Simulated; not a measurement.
**Si: density, localisation and related maps**

Input file:

```
crystal:
  lattice:
    - [-3.8512806395, 0.0, 0.0]
    - [0.0, 0.0, -6.3650227019]
    - [0.0, -6.6706137419, 0.0]
  atoms:
    - { symbol: Si, position: [0.5, 0.9370690601, 0.17791001] }
    - { symbol: Si, position: [0.0, 0.9370690601, 0.67791001] }
    - { symbol: Si, position: [0.0, 0.4370690601, 0.32208999] }
    - { symbol: Si, position: [0.5, 0.4370690601, 0.82208999] }
    - { symbol: Si, position: [0.5, 0.5629309399, 0.1554233234] }
    - { symbol: Si, position: [0.0, 0.5629309399, 0.6554233234] }
    - { symbol: Si, position: [0.0, 0.0629309399, 0.3445766766] }
    - { symbol: Si, position: [0.5, 0.0629309399, 0.8445766766] }
basis:
  ecutwfc: 420
kpoints:
  mp_grid: { grid: [10, 6, 6] }
hamiltonian:
  xc: pbe
scf:
  occupations: { method: gaussian, width: 0.05 }
output:
  forces: true
  stress: true
  eigenvalues: true
  write_density: true
  write_potential: true
  elf: true
  volumetric_format: npy
```

Launched as:

```sh
dft run input.yaml --threads 2 --pin off --max-ram 5120MiB --backend cpu --events-out ev --progress --plain --runs-dir out
```

Below, planes, directions and counts refer to the conventional cell (a = 3.85 Å, b = 6.67 Å, c = 6.37 Å, α = 90.00°, β = 90.00°, γ = 90.00°).

Space group Cmc2₁; a cell that goes back to a database of computed crystals (as listed there, or changed since), not necessarily the ambient phase.

All numbers below come from DFT PBE, scalar-relativistic, plane waves, PAW.

In a PAW calculation such maps are meaningful between the atoms, not at the nuclei.

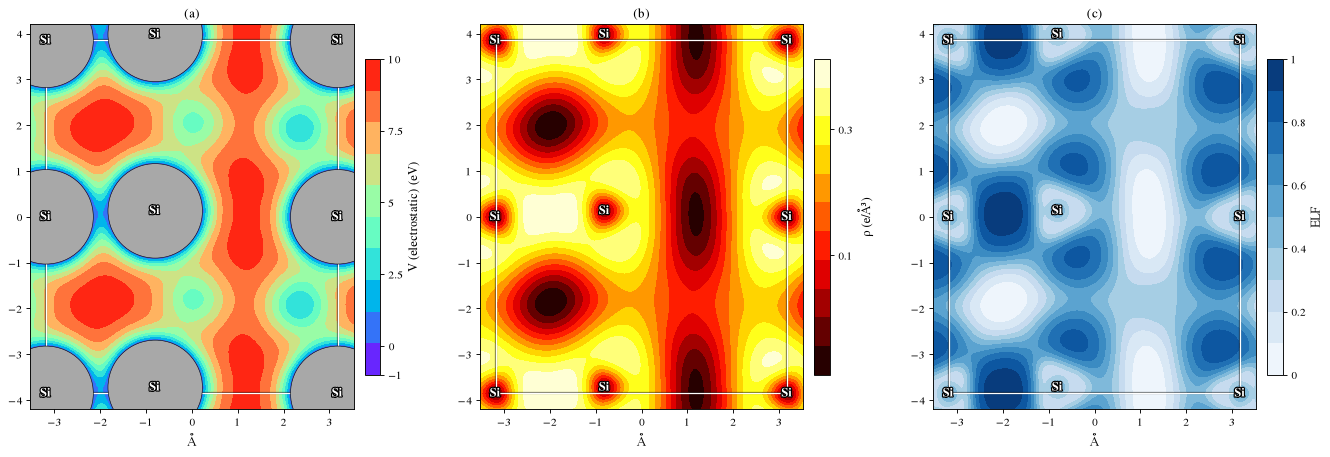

Figure 1. (a) electrostatic potential (local pseudopotential plus Hartree) felt by an electron; (b) valence electron density; (c) electron localisation function on the (11̄0) plane of the conventional cell. Grey discs cover the atomic cores in the potential map.

### Describe what can be read from this map.

The section cuts through Si sites. Si–Si (2.39 Å): ρ is about 0.54 e/Å³ halfway; the ELF peaks at about 0.95 between the atoms: a shared electron pair. Between the atoms the lowest density in this plane is 0.04 e/Å³. Outside the cores the potential energy rises away from the atoms and is highest about 2.2 Å from the nearest atoms; its zero is arbitrary.

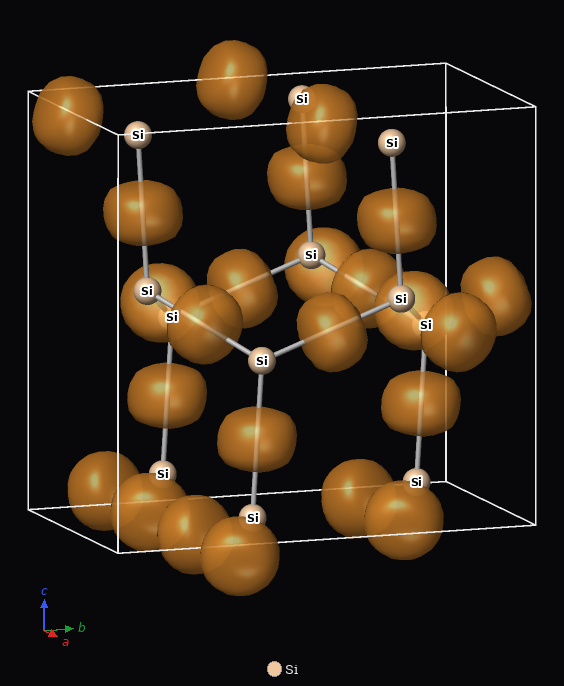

Figure 2. Isosurface of the ELF at 0.85 (orange), seen slightly off an axis. Core shells and regions of very low density are left out. Sticks mark near contacts.

### What do the ELF domains correspond to?

The ELF exceeds this value in 16 regions between bonded Si–Si atoms (shared pairs), counted in one cell of 8 atoms. Any copies at cell faces, edges or corners count once. Along the contacts the grid gives the following. Si–Si (2.36 Å): the ELF peaks at about 0.95 between the atoms: a covalent bond.

### Metal or insulator at this level of theory?

It is gapped, with a Kohn–Sham gap of 0.46 eV at the computed k-points, an upper bound to the gap of this method.

Cost: the PBE single point behind this (8 atoms in its input) took 28 s (wall time) on 2 threads of Intel Xeon at 2.7 GHz, with a peak memory of 0.6 GiB. The host was shared, and the program was a development build.
